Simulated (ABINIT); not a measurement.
# Run report: TiPbO₃, optical-spectrum calculation (part 2 of 2)

The same run, continued: TiPbO₃ (Pm-3m, 5 atoms in the cell); Kohn-Sham DFT of a periodic cell, PBEsol, PseudoDojo NC SR PBEsol v0.4.1 standard, no spin polarisation (ABINIT 10.8.3); cutoff 1034.03 eV, 8×8×8 k-mesh, fixed occupations. The structure derives from a Materials Project entry.

Geometry of the input (Å; fractional positions):
```
3.9690  0.0000  0.0000
0.0000  3.9690  0.0000
0.0000  0.0000  3.9690
Pb 0.0000  0.0000  0.0000
Ti 0.5000  0.5000  0.5000
O  0.0000  0.5000  0.5000
O  0.5000  0.5000  0.0000
O  0.5000  0.0000  0.5000
```

## The program's output, continued
```
--- !ResultsGS
iteration_state: {dtset: 1, }
comment   : Summary of ground state results
lattice_vectors:
- [  7.5004156,   0.0000000,   0.0000000, ]
- [  0.0000000,   7.5004156,   0.0000000, ]
- [  0.0000000,   0.0000000,   7.5004156, ]
lattice_lengths: [   7.50042,    7.50042,    7.50042, ]
lattice_angles: [ 90.000,  90.000,  90.000, ] # degrees, (23, 13, 12)
lattice_volume:   4.2194513E+02
convergence: {deltae: -4.519E-12, res2:  1.331E-13, residm:  6.383E-14, diffor: null, }
etotal    :  -1.79213232E+02
entropy   :   0.00000000E+00
fermie    :   1.94475856E-01
cartesian_stress_tensor: # hartree/bohr^3
- [  2.44436041E-04,   0.00000000E+00,   0.00000000E+00, ]
- [  0.00000000E+00,   2.44436041E-04,   0.00000000E+00, ]
- [  0.00000000E+00,   0.00000000E+00,   2.44436041E-04, ]
pressure_GPa:  -7.1916E+00
xred      :
- [  0.0000E+00,   0.0000E+00,   0.0000E+00, Pb]
- [  5.0000E-01,   5.0000E-01,   5.0000E-01, Ti]
- [  0.0000E+00,   5.0000E-01,   5.0000E-01,  O]
- [  5.0000E-01,   5.0000E-01,   0.0000E+00,  O]
- [  5.0000E-01,   0.0000E+00,   5.0000E-01,  O]
cartesian_forces: # hartree/bohr
- [ -0.00000000E+00,  -0.00000000E+00,  -0.00000000E+00, ]
- [ -0.00000000E+00,  -0.00000000E+00,  -0.00000000E+00, ]
- [ -0.00000000E+00,  -0.00000000E+00,  -0.00000000E+00, ]
- [ -0.00000000E+00,  -0.00000000E+00,  -0.00000000E+00, ]
- [ -0.00000000E+00,  -0.00000000E+00,  -0.00000000E+00, ]
force_length_stats: {min:   0.00000000E+00, max:   0.00000000E+00, mean:   0.00000000E+00, }
...

 Integrated electronic density in atomic spheres:
 ------------------------------------------------
 Atom  Sphere_radius  Integrated_density
    1        2.00000         10.00651510
    2        2.00000          9.38200240
    3        2.00000          6.15904965
    4        2.00000          6.15904965
    5        2.00000          6.15904965
================================================================================

 ----iterations are completed or convergence reached----

 Mean square residual over all n,k,spin=   14.878E-17; max=  63.831E-15
 reduced coordinates (array xred) for    5 atoms
       0.000000000000      0.000000000000      0.000000000000
       0.500000000000      0.500000000000      0.500000000000
       0.000000000000      0.500000000000      0.500000000000
       0.500000000000      0.500000000000      0.000000000000
       0.500000000000      0.000000000000      0.500000000000
 rms dE/dt=  0.0000E+00; max dE/dt=  0.0000E+00; dE/dt below (all hartree)
    1       0.000000000000      0.000000000000      0.000000000000
    2       0.000000000000      0.000000000000      0.000000000000
    3       0.000000000000      0.000000000000      0.000000000000
    4       0.000000000000      0.000000000000      0.000000000000
    5       0.000000000000      0.000000000000      0.000000000000

 cartesian coordinates (angstrom) at end:
    1      0.00000000000000     0.00000000000000     0.00000000000000
    2      1.98452450000000     1.98452450000000     1.98452450000000
    3      0.00000000000000     1.98452450000000     1.98452450000000
    4      1.98452450000000     1.98452450000000     0.00000000000000
    5      1.98452450000000     0.00000000000000     1.98452450000000

 cartesian forces (hartree/bohr) at end:
    1     -0.00000000000000    -0.00000000000000    -0.00000000000000
    2     -0.00000000000000    -0.00000000000000    -0.00000000000000
    3     -0.00000000000000    -0.00000000000000    -0.00000000000000
    4     -0.00000000000000    -0.00000000000000    -0.00000000000000
    5     -0.00000000000000    -0.00000000000000    -0.00000000000000
 frms,max,avg= 0.0000000E+00 0.0000000E+00   0.000E+00  0.000E+00  0.000E+00 h/b

 cartesian forces (eV/Angstrom) at end:
    1     -0.00000000000000    -0.00000000000000    -0.00000000000000
    2     -0.00000000000000    -0.00000000000000    -0.00000000000000
    3     -0.00000000000000    -0.00000000000000    -0.00000000000000
    4     -0.00000000000000    -0.00000000000000    -0.00000000000000
    5     -0.00000000000000    -0.00000000000000    -0.00000000000000
 frms,max,avg= 0.0000000E+00 0.0000000E+00   0.000E+00  0.000E+00  0.000E+00 e/A
 length scales=  1.889726125908  1.889726125908  1.889726125908 bohr
              =  1.000000000000  1.000000000000  1.000000000000 angstroms
 Fermi (or HOMO) energy (hartree) =   0.19448   Average Vxc (hartree)=  -0.43919
 Eigenvalues (hartree) for nkpt=  20  k points:
 kpt#   1, nband= 22, wtk=  0.01563, kpt=  0.0625  0.0625  0.0625 (reduced coord)
  -1.87869   -1.00970   -1.00970   -1.00970   -0.44757   -0.40924   -0.40924   -0.36560
  -0.36560   -0.36557   -0.36041   -0.36041   -0.02530    0.06268    0.06268    0.07049
   0.14476    0.14476    0.15149    0.16208    0.16208    0.16368
 prteigrs : prtvol=0 or 1, do not print more k-points.

--- !EnergyTerms
iteration_state     : {dtset: 1, }
comment             : Components of total free energy in Hartree
kinetic             :  9.02879047861707E+01
hartree             :  3.39445841725337E+01
xc                  : -4.07697901885495E+01
Ewald energy        : -1.33420474578026E+02
psp_core            :  8.11115682106091E+00
local_psp           : -1.16101967196825E+02
non_local_psp       : -2.12646454366568E+01
total_energy        : -1.79213231620292E+02
total_energy_eV     : -4.87664046601021E+03
band_energy         : -1.40781196280360E+01
...

 Cartesian components of stress tensor (hartree/bohr^3)
  sigma(1 1)=  2.44436041E-04  sigma(3 2)=  0.00000000E+00
  sigma(2 2)=  2.44436041E-04  sigma(3 1)=  0.00000000E+00
  sigma(3 3)=  2.44436041E-04  sigma(2 1)=  0.00000000E+00

-Cartesian components of stress tensor (GPa)         [Pressure= -7.1916E+00 GPa]
- sigma(1 1)=  7.19155660E+00  sigma(3 2)=  0.00000000E+00
- sigma(2 2)=  7.19155660E+00  sigma(3 1)=  0.00000000E+00
- sigma(3 3)=  7.19155660E+00  sigma(2 1)=  0.00000000E+00

================================================================================
== DATASET  2 ==================================================================

--- !DatasetInfo
iteration_state: {dtset: 2, }
dimensions: {natom: 5, nkpt: 20, mband: 38, nsppol: 1, nspinor: 1, nspden: 1, mpw: 4738, }
cutoff_energies: {ecut:  38.0, pawecutdg:  -1.0, }
electrons: {nelect:   4.40000000E+01, charge:   0.00000000E+00, occopt:   1.00000000E+00, tsmear:   1.00000000E-02, }
meta: {optdriver: 0, ionmov: 0, optcell: 0, iscf: -2, paral_kgb: 0, }
...

 mkfilename : getden/=0, take file _DEN from output of DATASET   1.

 Real(R)+Recip(G) space primitive vectors, cartesian coordinates (Bohr,Bohr^-1):
 R(1)=  7.5004156  0.0000000  0.0000000  G(1)=  0.1333259  0.0000000  0.0000000
 R(2)=  0.0000000  7.5004156  0.0000000  G(2)=  0.0000000  0.1333259  0.0000000
 R(3)=  0.0000000  0.0000000  7.5004156  G(3)=  0.0000000  0.0000000  0.1333259
 Unit cell volume ucvol=  4.2194513E+02 bohr^3
 Angles (23,13,12)=  9.00000000E+01  9.00000000E+01  9.00000000E+01 degrees

 getcut: wavevector=  0.0000  0.0000  0.0000  ngfft=  45  45  45
         ecut(hartree)=     38.000   => boxcut(ratio)=   2.11403
--------------------------------------------------------------------------------

================================================================================
 Non-SCF case, kpt    1 (  0.06250  0.06250  0.06250), residuals and eigenvalues=
  4.51E-13  9.15E-13  2.83E-13  5.10E-13  9.22E-13  5.83E-13  5.30E-13  1.49E-13
  1.84E-13  2.09E-13  2.01E-13  2.12E-13  4.36E-13  4.34E-13  3.76E-13  3.71E-13
  6.29E-13  3.89E-13  3.76E-13  9.50E-13  6.19E-13  6.06E-13  4.91E-13  5.81E-13
  8.29E-13  8.12E-13  8.73E-13  5.26E-13  6.53E-13  4.26E-13  8.93E-13  6.07E-13
  4.99E-13  8.56E-13  6.94E-13  1.28E-12  5.53E-09  3.39E-05
 -1.8787E+00 -1.0097E+00 -1.0097E+00 -1.0097E+00 -4.4757E-01 -4.0924E-01
 -4.0924E-01 -3.6560E-01 -3.6560E-01 -3.6557E-01 -3.6041E-01 -3.6041E-01
 -2.5297E-02  6.2681E-02  6.2681E-02  7.0488E-02  1.4476E-01  1.4476E-01
  1.5149E-01  1.6208E-01  1.6208E-01  1.6368E-01  2.6790E-01  2.6845E-01
  2.6845E-01  3.4883E-01  3.4883E-01  4.5268E-01  4.6053E-01  4.6053E-01
  5.7772E-01  5.7772E-01  6.5723E-01  7.6716E-01  7.7282E-01  7.7282E-01
  8.5210E-01  8.9904E-01
 prteigrs : prtvol=0 or 1, do not print more k-points.

--- !ResultsGS
iteration_state: {dtset: 2, }
comment   : Summary of ground state results
lattice_vectors:
- [  7.5004156,   0.0000000,   0.0000000, ]
- [  0.0000000,   7.5004156,   0.0000000, ]
- [  0.0000000,   0.0000000,   7.5004156, ]
lattice_lengths: [   7.50042,    7.50042,    7.50042, ]
lattice_angles: [ 90.000,  90.000,  90.000, ] # degrees, (23, 13, 12)
lattice_volume:   4.2194513E+02
convergence: {deltae:  0.000E+00, res2:  0.000E+00, residm:  9.945E-13, diffor:  0.000E+00, }
etotal    :  -1.79213232E+02
entropy   :   0.00000000E+00
fermie    :   1.94475856E-01
cartesian_stress_tensor: null
pressure_GPa: null
xred      :
- [  0.0000E+00,   0.0000E+00,   0.0000E+00, Pb]
- [  5.0000E-01,   5.0000E-01,   5.0000E-01, Ti]
- [  0.0000E+00,   5.0000E-01,   5.0000E-01,  O]
- [  5.0000E-01,   5.0000E-01,   0.0000E+00,  O]
- [  5.0000E-01,   0.0000E+00,   5.0000E-01,  O]
cartesian_forces: null
force_length_stats: {min: null, max: null, mean: null, }
...

 Integrated electronic density in atomic spheres:
 ------------------------------------------------
 Atom  Sphere_radius  Integrated_density
    1        2.00000         10.00651510
    2        2.00000          9.38200240
    3        2.00000          6.15904965
    4        2.00000          6.15904965
    5        2.00000          6.15904965
================================================================================

 ----iterations are completed or convergence reached----

 Mean square residual over all n,k,spin=   56.666E-14; max=  99.446E-14
 reduced coordinates (array xred) for    5 atoms
       0.000000000000      0.000000000000      0.000000000000
       0.500000000000      0.500000000000      0.500000000000
       0.000000000000      0.500000000000      0.500000000000
       0.500000000000      0.500000000000      0.000000000000
       0.500000000000      0.000000000000      0.500000000000

 cartesian coordinates (angstrom) at end:
    1      0.00000000000000     0.00000000000000     0.00000000000000
    2      1.98452450000000     1.98452450000000     1.98452450000000
    3      0.00000000000000     1.98452450000000     1.98452450000000
    4      1.98452450000000     1.98452450000000     0.00000000000000
    5      1.98452450000000     0.00000000000000     1.98452450000000
 length scales=  1.889726125908  1.889726125908  1.889726125908 bohr
              =  1.000000000000  1.000000000000  1.000000000000 angstroms
 Eigenvalues (hartree) for nkpt=  20  k points:
 kpt#   1, nband= 38, wtk=  0.01563, kpt=  0.0625  0.0625  0.0625 (reduced coord)
  -1.87869   -1.00970   -1.00970   -1.00970   -0.44757   -0.40924   -0.40924   -0.36560
  -0.36560   -0.36557   -0.36041   -0.36041   -0.02530    0.06268    0.06268    0.07049
   0.14476    0.14476    0.15149    0.16208    0.16208    0.16368    0.26790    0.26845
   0.26845    0.34883    0.34883    0.45268    0.46053    0.46053    0.57772    0.57772
   0.65723    0.76716    0.77282    0.77282    0.85210    0.89904
 prteigrs : prtvol=0 or 1, do not print more k-points.

================================================================================
== DATASET  3 ==================================================================

--- !DatasetInfo
iteration_state: {dtset: 3, }
dimensions: {natom: 5, nkpt: 20, mband: 34, nsppol: 1, nspinor: 1, nspden: 1, mpw: 4738, }
cutoff_energies: {ecut:  38.0, pawecutdg:  -1.0, }
electrons: {nelect:   4.40000000E+01, charge:   0.00000000E+00, occopt:   1.00000000E+00, tsmear:   1.00000000E-02, }
meta: {optdriver: 8, wfk_task: 7, }
...

 mkfilename : getwfk/=0, take file _WFK from output of DATASET   2.

--------------------------------------------------------------------------------

 Computation of velocity matrix elements (DDK)

 Parameters extracted from the Abinit header:
    ecut:     38.0
    nkpt:    512
    mband:   38
    nsppol:  1
    nspinor: 1
    useylm:  0
    inclvkb: 2
    bmin: 1, bmax: 38
    Computing diagonal and off-diagonal matrix elements
    Between band index bmin: 1, bmax: 38

== END DATASET(S) ==============================================================
================================================================================

 -outvars: echo values of variables after computation  --------
            acell      1.8897261259E+00  1.8897261259E+00  1.8897261259E+00 Bohr
           etotal1    -1.7921323162E+02
           etotal3     0.0000000000E+00
            fcart1    -0.0000000000E+00 -0.0000000000E+00 -0.0000000000E+00
                      -0.0000000000E+00 -0.0000000000E+00 -0.0000000000E+00
                      -0.0000000000E+00 -0.0000000000E+00 -0.0000000000E+00
                      -0.0000000000E+00 -0.0000000000E+00 -0.0000000000E+00
                      -0.0000000000E+00 -0.0000000000E+00 -0.0000000000E+00
            fcart3     0.0000000000E+00  0.0000000000E+00  0.0000000000E+00
                       0.0000000000E+00  0.0000000000E+00  0.0000000000E+00
                       0.0000000000E+00  0.0000000000E+00  0.0000000000E+00
                       0.0000000000E+00  0.0000000000E+00  0.0000000000E+00
                       0.0000000000E+00  0.0000000000E+00  0.0000000000E+00
            rprim      3.9690490000E+00  0.0000000000E+00  0.0000000000E+00
                       0.0000000000E+00  3.9690490000E+00  0.0000000000E+00
                       0.0000000000E+00  0.0000000000E+00  3.9690490000E+00
           strten1     2.4443604067E-04  2.4443604067E-04  2.4443604067E-04
                       0.0000000000E+00  0.0000000000E+00  0.0000000000E+00
           strten3     0.0000000000E+00  0.0000000000E+00  0.0000000000E+00
                       0.0000000000E+00  0.0000000000E+00  0.0000000000E+00
           xangst      0.0000000000E+00  0.0000000000E+00  0.0000000000E+00
                       1.9845245000E+00  1.9845245000E+00  1.9845245000E+00
                       0.0000000000E+00  1.9845245000E+00  1.9845245000E+00
                       1.9845245000E+00  1.9845245000E+00  0.0000000000E+00
                       1.9845245000E+00  0.0000000000E+00  1.9845245000E+00
             xred      0.0000000000E+00  0.0000000000E+00  0.0000000000E+00
                       5.0000000000E-01  5.0000000000E-01  5.0000000000E-01
                       0.0000000000E+00  5.0000000000E-01  5.0000000000E-01
                       5.0000000000E-01  5.0000000000E-01  0.0000000000E+00
                       5.0000000000E-01  0.0000000000E+00  5.0000000000E-01
 Calculation completed.
```

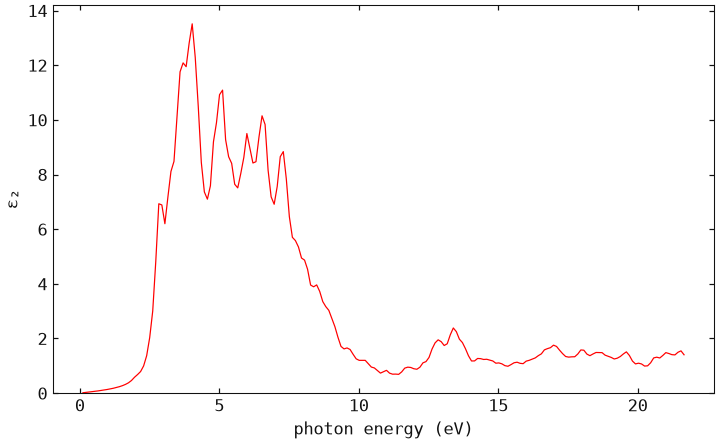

Fig. 1: Imaginary part of the dielectric function (first component that the program prints). The highest peak, 13.5, lies at 4.03 eV.

## Key numbers

| quantity | value |
| --- | --- |
| outcome | converged |
| space group (tolerance 0.01 Å) | Pm-3m (221) |
| electrons treated | 44 |
| free energy | −4876.6405 eV |
| Fermi energy of the self-consistent step | 5.292 eV |
| pressure | −7.19 GPa |
| largest force (length of the vector) | under 0.001 eV/Å |

## Notes

Spin–orbit coupling is left out, which matters for Pb. The cell is under a tension of 7.2 GPa at this level, so it is not at its volume of zero pressure.

Hardware used: one thread of Arm Neoverse V2. The host was shared with other jobs.
